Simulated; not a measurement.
Consider Cs.

```cif
data_structure
_symmetry_space_group_name_H-M 'P 1'
_symmetry_Int_Tables_number 1
_cell_length_a 5.1077
_cell_length_b 5.1077
_cell_length_c 19.1921
_cell_angle_alpha 90.000
_cell_angle_beta 90.000
_cell_angle_gamma 90.000
_cell_volume 500.69
loop_
_atom_site_label
_atom_site_type_symbol
_atom_site_fract_x
_atom_site_fract_y
_atom_site_fract_z
_atom_site_occupancy
Cs1 Cs 0.50000 0.50000 0.00000 1
Cs2 Cs 0.00000 0.00000 0.50000 1
Cs3 Cs 0.50000 0.00000 0.25000 1
Cs4 Cs 0.00000 0.50000 0.75000 1
```

Space group I4₁/amd; a cell that goes back to a database of computed crystals (as listed there, or changed since), not necessarily the ambient phase.

Method: Kohn-Sham DFT of a periodic cell, RPBE, built-in PAW.

### What can the converged valence pseudo-density and electron localisation function tell about the bonding?

Cs–Cs (5.11 Å): ρ at the midpoint is about 0.01 e/Å³; the ELF is about 0.05 at the midpoint; no shared electron pair shows on this line.

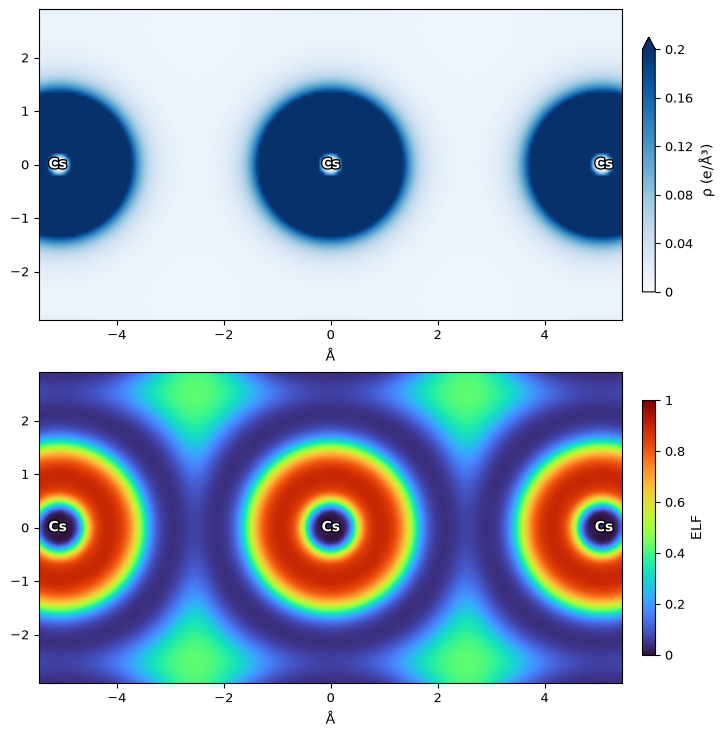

Computed valence pseudo-density and electron localisation function on the (001) plane of the conventional cell, in this order. 

Core electrons are frozen (PAW), and the valence fields are smoothed inside the atomic spheres.

Run time: the RPBE single point behind this (2 atoms in its input) needed 5.2 s on 2 threads of AMD EPYC 7R43 (Zen 3), with a peak memory of 0.58 GiB. Command: `dft run input.yaml --threads 2 --pin off --max-ram 5632MiB --backend cpu --events-out ev --progress --plain --runs-dir out`. The host was shared, so the time is rough. The program was a development build.
